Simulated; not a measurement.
```
Si C
1.0
     4.44347    0.00000    0.00000
     0.00000    0.00000   -4.44347
     0.00000    4.44347    0.00000
Si C
4 4
Direct
  0.50000 0.50000 0.00000
  0.00000 0.50000 0.50000
  0.00000 0.00000 0.00000
  0.50000 0.00000 0.50000
  0.75000 0.75000 0.25000
  0.25000 0.75000 0.75000
  0.25000 0.25000 0.25000
  0.75000 0.25000 0.75000
```

Space group F-43m; computed pressure about −12 GPa in this cell.

Computed with Kohn-Sham DFT of a periodic cell, revPBE0, built-in PAW.

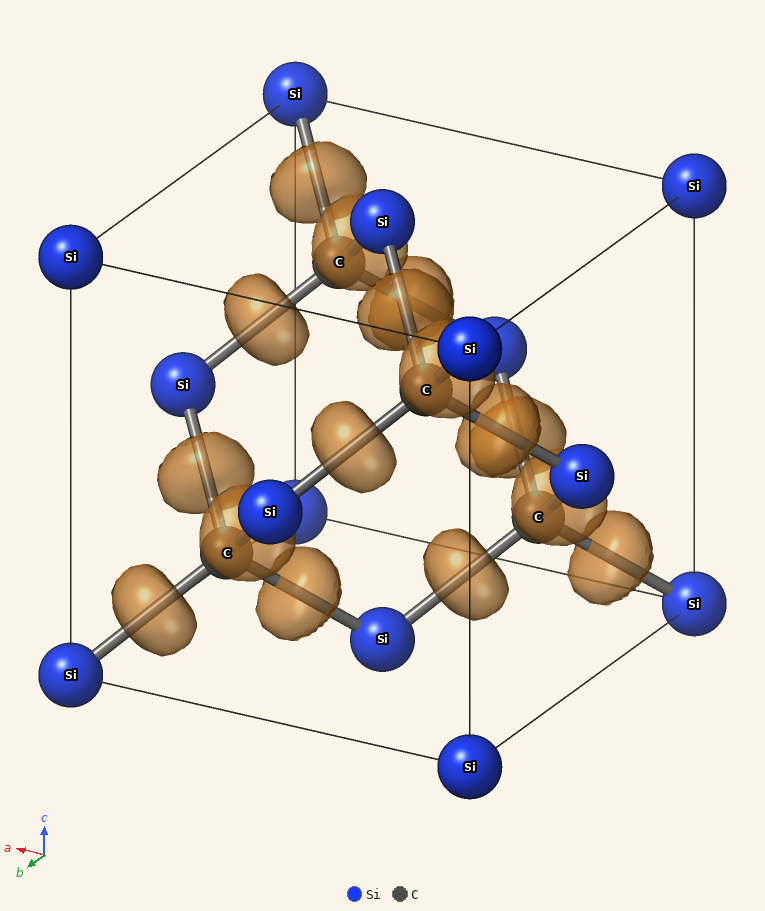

SiC. Isosurface of the electron localisation function at 0.85 (orange), seen at an oblique angle. Only the valence region is drawn (cores and ρ < 0.01 e/Å³ removed). Sticks mark near contacts.

Core electrons are frozen (PAW), and the valence fields are smoothed inside the atomic spheres.

What do the ELF domains correspond to?

The ELF exceeds this value in 16 regions between bonded C–Si atoms (shared pairs), counted in one cell of 8 atoms. Regions shared between cells count once.

Values along the shortest contacts:
Si–C (1.92 Å): the ELF peaks at about 0.95 between the atoms, as expected for a shared electron pair.

Does the calculation give a band gap?

It is gapped, with a Kohn–Sham gap of 3.5 eV on the k-point mesh, an upper bound to the gap of this method.

The revPBE0 single point behind this (2 atoms in its input) took 4.5 s on 2 threads of Arm Neoverse V1, with a peak memory of 0.49 GiB. The command was `dft run input.yaml --threads 2 --pin off --max-ram 5632MiB --backend cpu --events-out ev --progress --plain --runs-dir out`. The host was shared with other jobs. The program was a development build.
